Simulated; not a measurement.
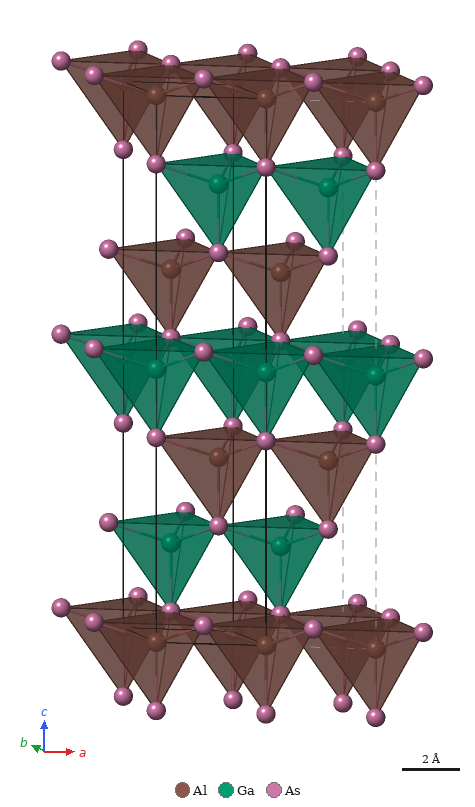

An orthographic polyhedral view of the structure, slightly off an axis. A block of 2×1×1 cells is shown, with one conventional unit cell in solid outline. Some atoms of the next cells are drawn as well. Cell: a = 4.012 Å, b = 4.012 Å, c = 19.651 Å, α = 90.00°, β = 90.00°, γ = 120.00°.

The stoichiometry is AlGaAs₂. Space group: R3m (No. 160). Lattice: rhombohedral (trigonal R). Atoms per cell: 12 (3 Al, 3 Ga, 6 As). The polyhedra are AlAs4 tetrahedra and GaAs4 tetrahedra; they share corners. About every Al there are four As in a tetrahedral arrangement at about 2.5 Å. Around each Ga lie four As in a tetrahedral arrangement at about 2.5 Å. As takes two kinds of site: 3a with three Ga and one Al in a tetrahedral arrangement (about 2.5 Å to Ga, 2.5 Å to Al); 3a with three Al and one Ga in a tetrahedral arrangement (about 2.5 Å to Al, 2.5 Å to Ga). The bonds build a three-dimensional framework.

The model was built from a structure listed in the Materials Project. Earlier steps of the study, as a rule a relaxation of our own, may have changed the cell and positions, so they can lie some per cent off the listed ones. It went into a calculation with the program.

Cost: a run of the r2SCAN single point behind this (4 atoms in its input) took 68 s on one thread of Intel Xeon at 2.7 GHz, with a peak memory of 0.86 GiB. Command: `dft run input.yaml --threads 1 --pin off --max-ram 2560MiB --backend cpu --events-out ev --progress --plain --runs-dir out`. The host was shared, so the time is rough. The program was a development build.
